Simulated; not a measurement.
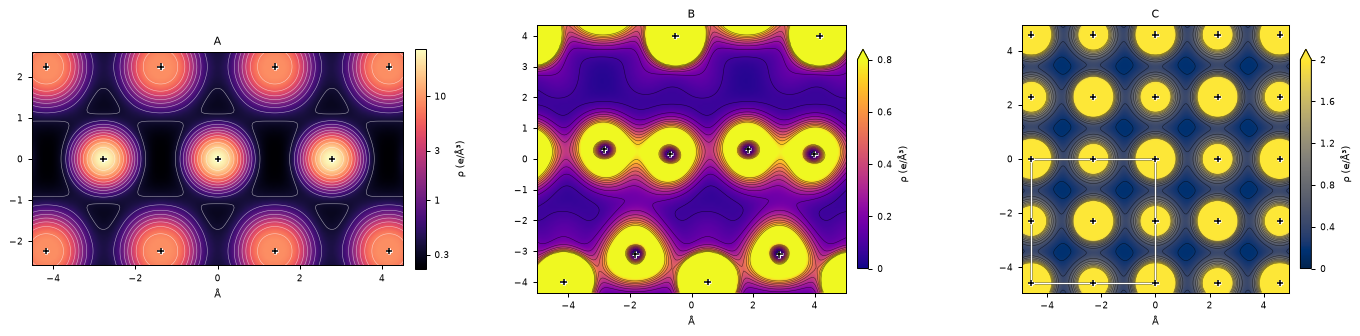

The valence pseudo-density of 3 systems, each on a plane through atoms (crosses mark nuclei in the plane).

Computed with DFT PBE, scalar-relativistic, plane waves, PAW.

System 1: HfS₃, the (010) plane of the conventional cell. Space group P2₁/m; a cell that goes back to a database of computed crystals (as listed there, or changed since), not necessarily the ambient phase; computed pressure about 25 GPa in this cell.

```
Hf S
1.0
     4.68058    0.00000    0.01414
     0.00000    3.38408    0.00000
    -1.06943    0.00000    7.98976
Hf S
2 6
Direct
  0.28740 0.75000 0.67241
  0.71260 0.25000 0.32759
  0.88636 0.75000 0.13381
  0.11364 0.25000 0.86619
  0.23637 0.25000 0.43911
  0.76363 0.75000 0.56089
  0.56986 0.25000 0.84748
  0.43014 0.75000 0.15252
```

System 2: ZrN, the (100) plane of the conventional cell. Space group Fm-3m; a cell that goes back to a database of computed crystals (as listed there, or changed since), not necessarily the ambient phase; computed without spin polarisation.

```cif
data_structure
_symmetry_space_group_name_H-M 'P 1'
_symmetry_Int_Tables_number 1
_cell_length_a 4.5946
_cell_length_b 4.5946
_cell_length_c 4.5946
_cell_angle_alpha 90.000
_cell_angle_beta 90.000
_cell_angle_gamma 90.000
_cell_volume 96.99
loop_
_atom_site_label
_atom_site_type_symbol
_atom_site_fract_x
_atom_site_fract_y
_atom_site_fract_z
_atom_site_occupancy
Zr1 Zr 0.50000 0.00000 0.00000 1
Zr2 Zr 0.00000 0.50000 0.00000 1
Zr3 Zr 0.00000 0.00000 0.50000 1
Zr4 Zr 0.50000 0.50000 0.50000 1
N1 N 0.00000 0.00000 0.00000 1
N2 N 0.50000 0.50000 0.00000 1
N3 N 0.50000 0.00000 0.50000 1
N4 N 0.00000 0.50000 0.50000 1
```

System 3: MnIr, the (011) plane of the conventional cell. Space group P4/mmm; spin-polarised.

```
Mn Ir
1.0
     2.78167    0.00000    0.00000
     0.00000    2.78167    0.00000
     0.00000    0.00000    3.52525
Mn Ir
1 1
Cartesian
  1.3908 1.3908 1.7626
  0.0000 0.0000 0.0000
```

### Which map belongs to which system?

Panel A is system 3, MnIr: the plane holds Mn and Ir. Mn–Ir (2.64 Å): ρ at the midpoint is about 0.39 e/Å³. Panel B is system 1, HfS₃: the plane holds Hf and S. S–S (2.16 Å): ρ is about 0.79 e/Å³ halfway. Panel C is system 2, ZrN: the plane holds Zr and N. Zr–N (2.30 Å): ρ at the midpoint is about 0.45 e/Å³.

Run times: 3 timed runs behind this (inputs of 2 to 8 atoms) took 14 s to 8.5 min of wall time each, on 1 to 2 threads of AMD EPYC (Zen 3) or Arm Neoverse V1. Launch command of the longest: `dft run input.yaml --threads 2 --pin off --max-ram 5120MiB --backend cpu --events-out ev --progress --plain --runs-dir out`. The hosts were shared, so the times are rough. The program was a development build.
